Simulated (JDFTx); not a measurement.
# A series of single points on SiC

System: SiC (F-43m, 2 atoms in the cell).
Method: Kohn-Sham DFT of a periodic cell, LDA, PseudoDojo-SR-LDA-0.4.1-standard, no spin polarisation (JDFTx 1.7.0 (patched build)).

The 7 runs differ only in the geometry, by an even scaling of the cell at fixed fractional positions. The structure derives from an entry of the Crystallography Open Database.

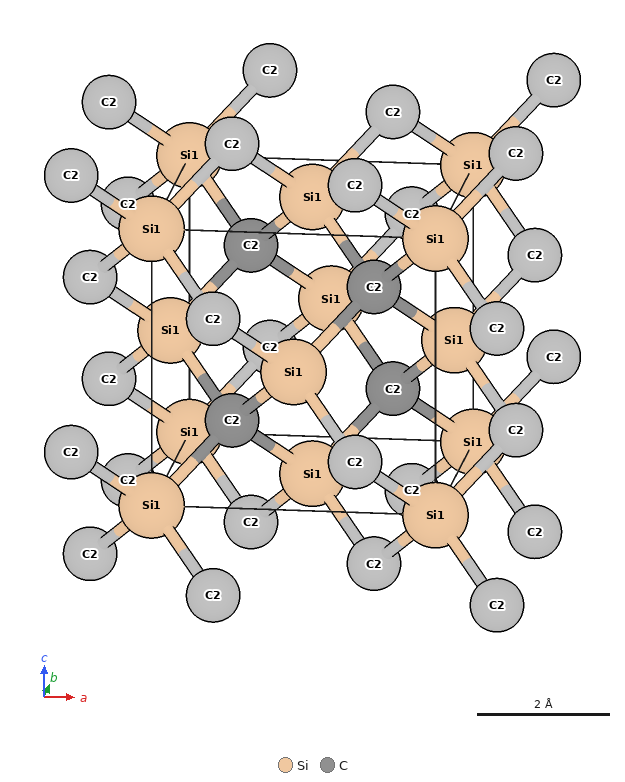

Figure 1. The structure of run 4 (ball-and-stick view of the cell 4 times as large as that of the calculation, set on its symmetry axes, seen at an oblique angle; neighbours outside the cell are drawn fainter; atoms are numbered from 1 in the order of the input). An atom can appear more than once, as a periodic image.

### Input file of run 4
```
include SiC.lattice
coords-type Lattice
include SiC.ionpos

ion-species pseudo/Si.upf
ion-species pseudo/C.upf
elec-cutoff 41 328
elec-ex-corr lda-PW
kpoint-folding 10 10 10
elec-smearing Fermi 0.0018374661
elec-n-bands 9
electronic-SCF nIterations 100 energyDiffThreshold 1e-09
electronic-minimize nIterations 30 energyDiffThreshold 1e-7
forces-output-coords Cartesian

dump-name run.$VAR
dump End Ecomponents EigStats BandEigs Kpoints Forces Stress
```

### File SiC.lattice of run 4
```
lattice \
    0.0000000000     4.1177132256     4.1177132256 \
    4.1177132256     0.0000000000     4.1177132256 \
    4.1177132256     4.1177132256     0.0000000000
```

### File SiC.ionpos of run 4
```
ion Si     0.0000000000     0.0000000000     0.0000000000 1
ion C      0.7500000000     0.7500000000     0.7500000000 1
```

Command:
```bash
jdftx -c 1 -i SiC.in -o SiC.out
```

Lattice vectors (Å) and fractional positions of run 4:
```
   0.000000    2.179000    2.179000
   2.179000    0.000000    2.179000
   2.179000    2.179000    0.000000
Si  0.000000  0.000000  0.000000
C   0.750000  0.750000  0.750000
```

Run 3 differs from it as follows:
```diff
-    0.0000000000     4.1177132256     4.1177132256 \
-    4.1177132256     0.0000000000     4.1177132256 \
-    4.1177132256     4.1177132256     0.0000000000
+    0.0000000000     4.0900767337     4.0900767337 \
+    4.0900767337     0.0000000000     4.0900767337 \
+    4.0900767337     4.0900767337     0.0000000000
```

### Results, with one run withheld

| run | volume per atom (Å³) | free energy per atom, from the lowest run given (meV) | pressure (GPa) | gap on the mesh (eV) |
| --- | --- | --- | --- | --- |
| 1 | 9.725 | 9.07 | 9.67 | 1.28 |
| 2 | 9.932 | 0.00 | 4.30 | 1.30 |
| 3 | 10.139 | ? | ? | ? |
| 4 | 10.346 | 1.02 | −4.94 | 1.33 |
| 5 | 10.553 | 9.93 | −8.93 | 1.34 |
| 6 | 10.760 | 23.73 | −12.53 | 1.36 |
| 7 | 10.967 | 41.97 | −15.79 | 1.37 |

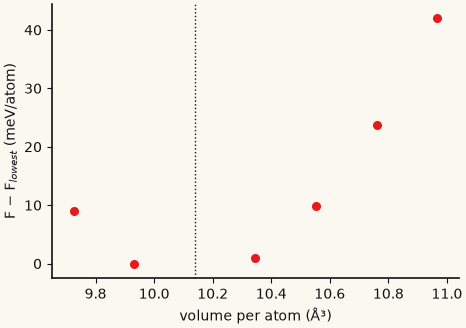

Figure 2. Free energy per atom of the runs given; the dotted line marks run 3.

What should run 3 give?

A cubic polynomial in V^(−2/3) (the Birch–Murnaghan form), fitted to the 6 runs given, misses them by under 0.01 meV per atom. With x = V^(−2/3) − 0.21036 Å⁻², it reads F = 1.6118 − 2419.2 x + 3.5566e+05 x² − 1.1182e+05 x³ (meV per atom). At run 3 it gives −2.48 meV per atom, and the run itself gives −2.48. The slope of the fit gives a pressure −dF/dV of −0.47 GPa there, and the run prints −0.55 GPa. The two needn't agree exactly: the fit is approximate, and the printed stress carries an error of its own. The fit has its minimum at 10.118 Å³ per atom, where V d²F/dV² gives 228 GPa: the bulk modulus at this level, since symmetry fixes the shape and the positions. The gap on the mesh goes, without turning, from 1.28 eV in run 1 to 1.37 eV in run 7; run 3 has 1.31 eV. These are gaps of this functional on this mesh, which can miss the band edges; they aren't the measured gap.

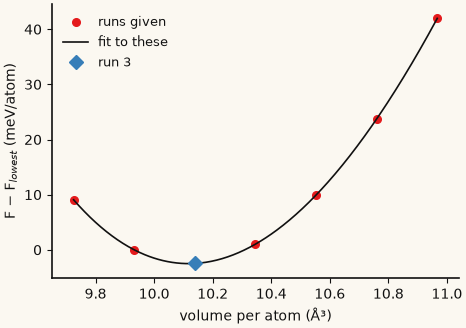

Figure 3. The fit and the withheld run.

### Some lines of the output (run 3)
```
[...]
unit cell volume = 136.844
     Etot =       -9.7794647892791602
        F =       -9.7794647902328720
	HOMO-LUMO gap: +0.048227
	Optical gap  : +0.167219 at state 30 ( [ +0.000000 +0.500000 +0.500000 ] spin 0 )
```

Time and hardware: 7 timed runs behind this (LDA equation of state; inputs of 2 atoms) took 29 to 31 s of wall time each (median 30 s), on one thread of Arm Neoverse V2. The hosts were shared, so the times are rough.
